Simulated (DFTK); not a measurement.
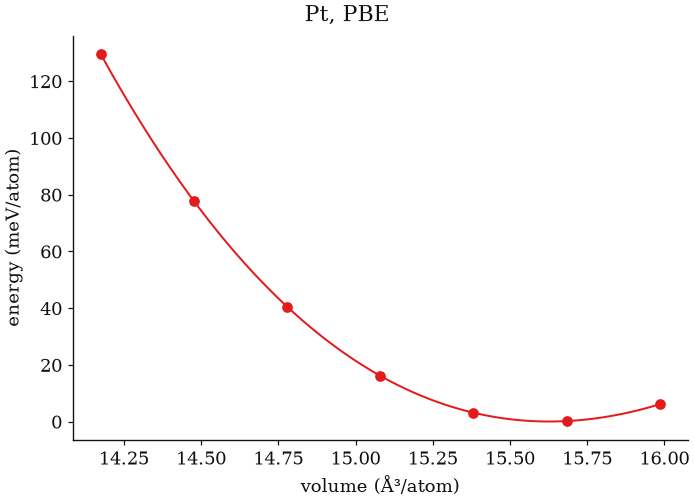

Plotted: energy against volume for Pt, space group Fm-3m (No. 225).

Structure:
```
Pt
1.0
     0.00000    1.96090    1.96090
     1.96090    0.00000    1.96090
     1.96090    1.96090    0.00000
Pt
1
Direct
  0.00000 0.00000 0.00000
```

Computed with DFTK 0.8.2: plane-wave DFT, no spin polarisation; energies at scaled volumes of the given cell, shape and fractions fixed, counted from the fit's minimum, third-order Birch-Murnaghan fit. Level: PBE.

- k mesh: 10×10×10
- occupations: Fermi–Dirac
- smearing width: 0.05 eV
- potentials: spms pbe 1.0
- wave cutoff: 816.3 eV

This calculation gives: equilibrium volume 15.63 Å³/atom and bulk modulus 250 GPa.

Now the level changes from PBE to PBEsol. The second calculation uses k mesh 9×9×9. What happens?

The equilibrium volume falls from 15.63 to 15.01 Å³/atom (−4.0 %) and the bulk modulus rises from 250 to 291 GPa (+16 %).

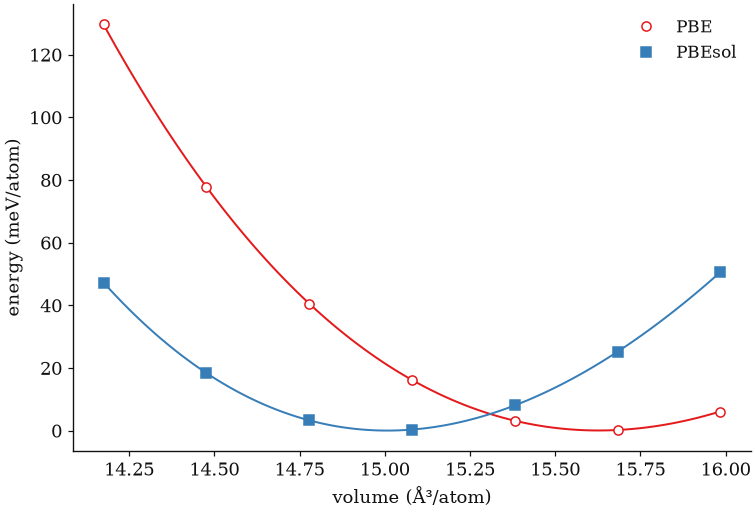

The two results together.

For both, limits of the calculation: spin-orbit coupling left out, heavy elements.

V0 and the bulk modulus come from third-order Birch–Murnaghan fits.

Wall-clock times: PBEsol equation of state, 5 min on one thread of Intel Xeon Platinum 8259CL (Skylake/Cascade Lake); PBE equation of state, 7.2 min on one thread of Intel Xeon Platinum 8375C (Ice Lake). Launch command: `julia --threads=1 run.jl`. The times give a sense of scale, and aren't a controlled comparison. The hosts were shared with other jobs.
